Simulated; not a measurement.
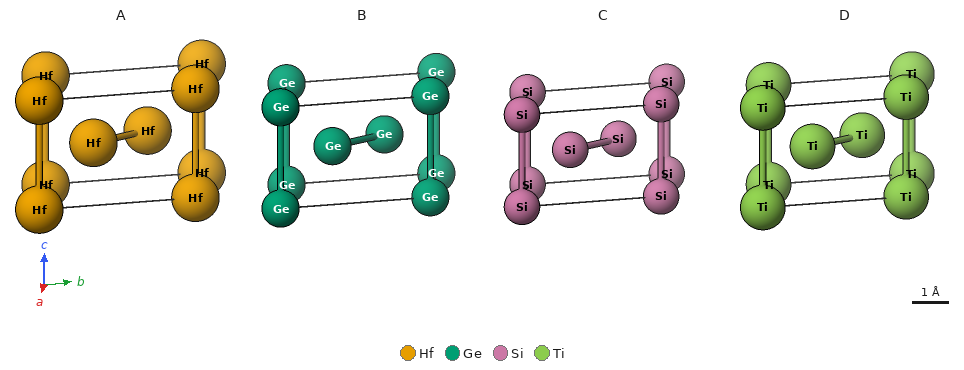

One structure type (space group P6/mmm for the parent) with different elements on its sites, each relaxed in cell and atoms to zero pressure (within 0.1 GPa). A ball-and-stick model of the cell of the calculation, seen from a free direction.

These are results of an electronic-structure code, DFT PBEsol, scalar-relativistic, plane waves, PAW, not measurements. Settings: plane-wave cutoff 420 eV; occupations gaussian; smearing width 0.1 eV; no spin polarisation. The k-mesh is chosen for each cell (12×12×14, 12×12×16).

**Give the formulas, and rank the crystals by volume per atom, smallest first.**

C = Si (14.4 Å³), D = Ti (16.5 Å³), B = Ge (18.3 Å³), A = Hf (21.4 Å³).

Timing: 4 of the runs behind this (PBEsol cell relaxation) needed 20 to 94 s of wall time each, on one thread of Intel Xeon 6975P-C (Granite Rapids) or Intel Xeon Platinum 8259CL (Skylake/Cascade Lake). Shared hosts; development build.
